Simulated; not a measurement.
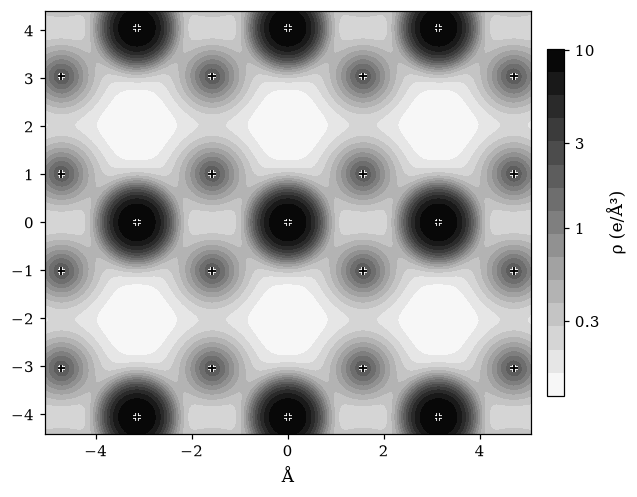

The valence electron density on a plane through atoms (crosses mark nuclei in the plane).

Method: DFT r2SCAN, scalar-relativistic, plane waves, PAW.

Candidates:
A. Al₂O₃, a = 4.85 Å, b = 4.85 Å, c = 13.27 Å, α = 90.00°, β = 90.00°, γ = 120.00°. Space group R-3c; changed on purpose from its base cell (volume × 1.06, shape and atoms relaxed); computed pressure about −13 GPa in this cell.
B. TiH₂, a = 3.14 Å, b = 3.14 Å, c = 4.06 Å, α = 90.00°, β = 90.00°, γ = 90.00°. Space group I4/mmm; changed on purpose from its base cell (volume × 0.94, shape and atoms relaxed); computed pressure about 10 GPa in this cell; computed without spin polarisation.
C. HfRu, a = 3.23 Å, b = 3.23 Å, c = 3.23 Å, α = 90.00°, β = 90.00°, γ = 90.00°. Space group Pm-3m; computed without spin polarisation.

Which system is this?

Answer. Candidate B: TiH₂ on the (010) plane of the conventional cell, which holds Ti and H. Ti–H (1.87 Å): ρ at the midpoint is about 0.52 e/Å³.

Wall times: r2SCAN single point (2 atoms), 14 s on one thread; r2SCAN fixed-volume relaxation (2 runs, 3 to 10 atoms), 25 to 38 s each on 1 to 2 threads. They ran on Arm Neoverse V2. This isn't a like-for-like benchmark. The hosts were shared, so the times are rough. The program was a development build.
